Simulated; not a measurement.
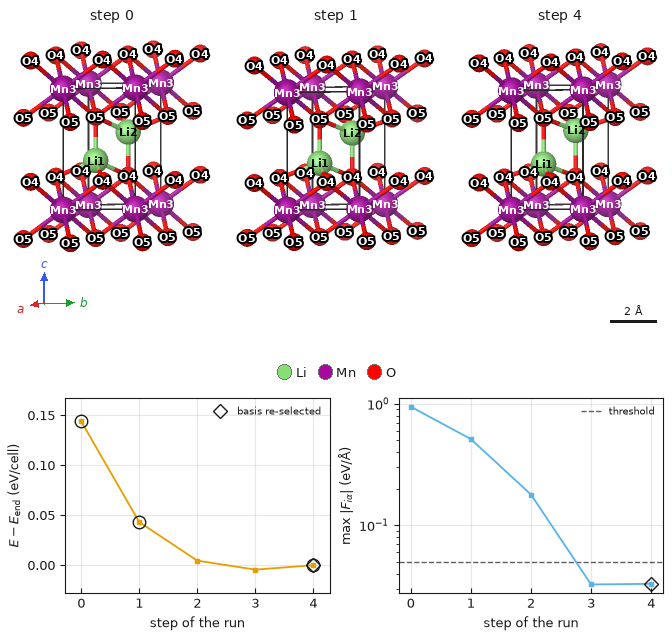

Frames of a relaxation of crystalline Li₂MnO₂ (set up in P-3m1) (coarse preliminary run), marked on the history of the run. The picture is a ball-and-stick view of the cell of the calculation, seen from a free direction.

Computed with DFT PBEsol, scalar-relativistic, plane waves, PAW.

The input:
```yaml
crystal:
  lattice:
    - [3.1949994955, 0.0, 0.0]
    - [-1.5974997478, 2.7669507282, 0.0]
    - [0.0, 0.0, 5.303]
  atoms:
    - { symbol: Li, position: [0.6666666667, 0.3333333333, 0.391] }
    - { symbol: Li, position: [0.3333333333, 0.6666666667, 0.609] }
    - { symbol: Mn, position: [0.0, 0.0, 0.0], spin: 4.61 }
    - { symbol: O, position: [0.3333333333, 0.6666666667, 0.249], spin: 0.14 }
    - { symbol: O, position: [0.6666666667, 0.3333333333, 0.751], spin: 0.14 }
basis:
  ecutwfc: 420
kpoints:
  mp_grid: { grid: [6, 6, 4] }
hamiltonian:
  xc: pbesol
scf:
  occupations: { method: gaussian, width: 0.1 }
output:
  forces: true
  stress: true
  eigenvalues: true
  populations: true
magnetization:
  spin_polarized: true
relax:
  adjacent_minimum: "off"
  f_tol: 0.05
  max_steps: 80
  cell: { stress_tol: 0.5 }
```

Launched with:
```bash
dft run input.yaml --threads 1 --pin off --max-ram 2560MiB --backend cpu --events-out ev --progress --plain --runs-dir out
```

> What happens along the run?

The largest moves relative to the cell, 0.12 Å, are those of Li1 and Li2. Li1 goes along −c. Largest moves by element: Li 0.12 Å, O 0.02 Å. Mn stays in place. The volume changes by −3.1 %, with a = b 3.195 → 3.170 Å (−0.8 %), c 5.303 → 5.219 Å (−1.6 %). Some distances before and after: Li1–Mn3 2.775 → 2.652 Å, Li1–Li2 2.177 → 2.292 Å, Li1–O5 1.909 → 2.016 Å, Li1–O4 1.992 → 1.938 Å. Bond angles that change, for instance: O4–Li1–O4 106.6° → 109.8°, O4–Li1–O5 112.2° → 109.2°. The space group stays P-3m1 (No. 164). After 3 accepted moves (4 points after the start) the energy has fallen by 0.144 eV per cell of the calculation. The largest force component goes from 0.95 to 0.033 eV/Å. Pressure: −4.22 GPa at the start and −0.24 GPa at the end. The SCF was repeated once at an unchanged geometry on a basis and grid sized afresh for the cell, which shifted the energy by 4.4 meV per cell of the calculation at most. Cost: 34 s on 1 thread of AMD EPYC 7571, on a shared host, peak memory 0.4 GiB. Energy changes below include the shifts from bases selected anew. From step 0 to 1: Li atoms move most (0.06 Å), volume −2.5 %, energy −0.101 eV per cell of the calculation. From step 1 to 4: Li atoms move most (0.06 Å), volume −0.7 %, energy −43.1 meV per cell of the calculation.

```csv
step,"E − E(0), meV/atom","largest force component, eV/Å","pressure, GPa","volume, Å³/atom",note
0,0.00,0.9486,-4.22,9.376,
1,-20.16,0.5132,-1.26,9.146,
2,-27.86,0.1793,0.79,9.001,
3,-29.66,0.0326,-0.07,9.084,
4,-28.78,0.0330,-0.24,9.084,"same geometry, new basis"
```
